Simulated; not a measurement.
Ti$_{16}$CO$_{2}$ (slab)

Input file:

```
crystal:
  lattice:
    - [5.8769161226, 0.0, 0.0]
    - [-2.9384580613, 5.0895586581, 0.0]
    - [0.0, 0.0, 27.4509510213]
  atoms:
    - { symbol: Ti, position: [0.3333333333, 0.1666666667, 0.2914288832] }
    - { symbol: Ti, position: [0.3333333333, 0.6666666667, 0.2914288832] }
    - { symbol: Ti, position: [0.8333333333, 0.1666666667, 0.2914288832] }
    - { symbol: Ti, position: [0.8333333333, 0.6666666667, 0.2914288832] }
    - { symbol: Ti, position: [0.1666666667, 0.3333333333, 0.3761369506] }
    - { symbol: Ti, position: [0.1666666667, 0.8333333333, 0.3761369506] }
    - { symbol: Ti, position: [0.6666666667, 0.3333333333, 0.3761369506] }
    - { symbol: Ti, position: [0.6666666667, 0.8333333333, 0.3761369506] }
    - { symbol: Ti, position: [0.3333333333, 0.1666666667, 0.4638474106] }
    - { symbol: Ti, position: [0.3333333333, 0.6666666667, 0.4638474106] }
    - { symbol: Ti, position: [0.8333333333, 0.1666666667, 0.4638474106] }
    - { symbol: Ti, position: [0.8333333333, 0.6666666667, 0.4638474106] }
    - { symbol: Ti, position: [0.1666666667, 0.3333333333, 0.5429657601] }
    - { symbol: Ti, position: [0.1666666667, 0.8333333333, 0.5429657601] }
    - { symbol: Ti, position: [0.6666666667, 0.3333333333, 0.5429657601] }
    - { symbol: Ti, position: [0.6666666667, 0.8333333333, 0.5429657601] }
    - { symbol: O, position: [0.0, 0.0, 0.7125409415] }
    - { symbol: C, position: [0.0, 0.0, 0.6674605361] }
    - { symbol: O, position: [0.0, 0.0, 0.6223801308] }
basis:
  ecutwfc: 420
kpoints:
  mp_grid: { grid: [4, 4, 1] }
hamiltonian:
  xc: pbe
scf:
  occupations: { method: gaussian, width: 0.1 }
output:
  forces: true
  eigenvalues: true
  write_density: true
  write_potential: true
  elf: true
  volumetric_format: npy
relax:
  adjacent_minimum: "off"
  f_tol: 0.04
  max_steps: 100
  constraints: [{ sites: [0, 1, 2, 3, 4, 5, 6, 7] }]
efield:
  axis: 3
  dipole_correction: true
  ramp_width: 0.04
```

Run with:

```sh
dft run input.yaml --threads 4 --pin off --max-ram 10240MiB --backend cpu --events-out ev --progress --plain --runs-dir out
```

The fields are those of the run's last geometry, not of the input's.

Relaxed with some atoms or directions held in place (force components of up to 0.7 eV/Å remain); computed without spin polarisation.

Computed with an electronic-structure code, DFT PBE, scalar-relativistic, plane waves, PAW.

Question: Predict the valence pseudo-density and electron localisation function between the atoms.

Answer: C–O (1.16 Å): ρ is about 3.7 e/Å³ halfway; the ELF peaks at about 0.85 between the atoms.
Ti–O (2.59 Å): the density is about 0.12 e/Å³ at the midpoint; the ELF is about 0.05 at the midpoint; no localised pair shows between them.
Ti–Ti (2.75 Å): the density is about 0.22 e/Å³ at the midpoint; the ELF is about 0.20 at the midpoint: no localised pair shows between them.
Ti–Ti (2.88 Å): ρ at the midpoint is about 0.2 e/Å³; the ELF is about 0.25 at the midpoint; no shared electron pair shows on this line.

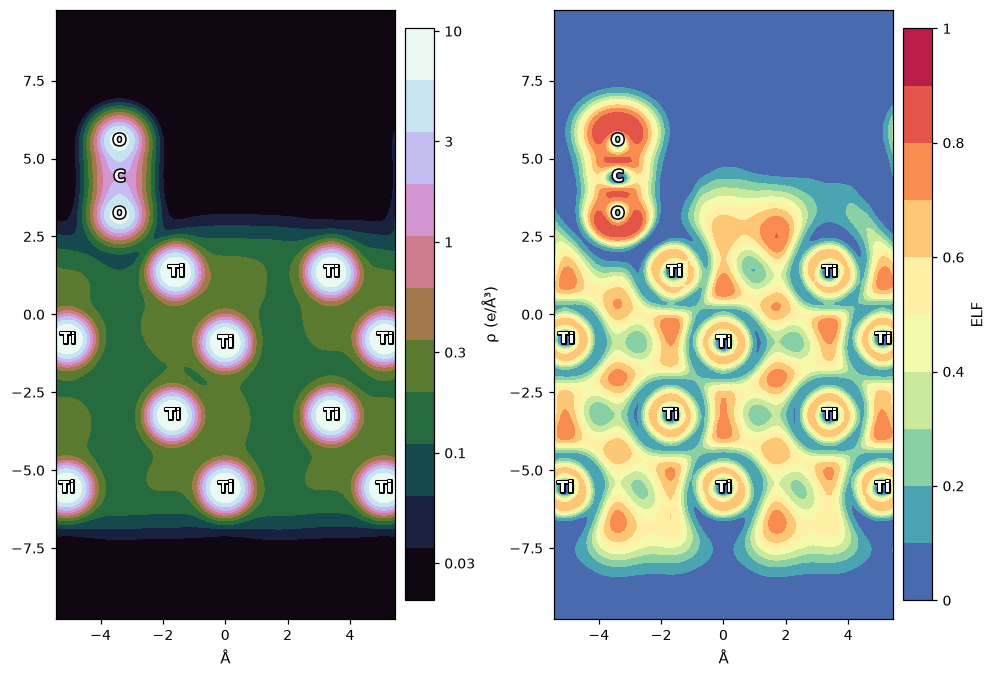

Computed valence pseudo-density and electron localisation function on the (110) plane of the calculation cell, a cut from vacuum to vacuum, in this order. 

Core electrons are frozen (PAW), and the valence fields are smoothed inside the atomic spheres.

Cost: the PBE relaxation behind this (19 atoms in its input) took 3.1 min of wall time on 4 threads of AMD EPYC 7R43 (Zen 3), with a peak memory of 1.9 GiB. The host was shared, and the program was a development build.
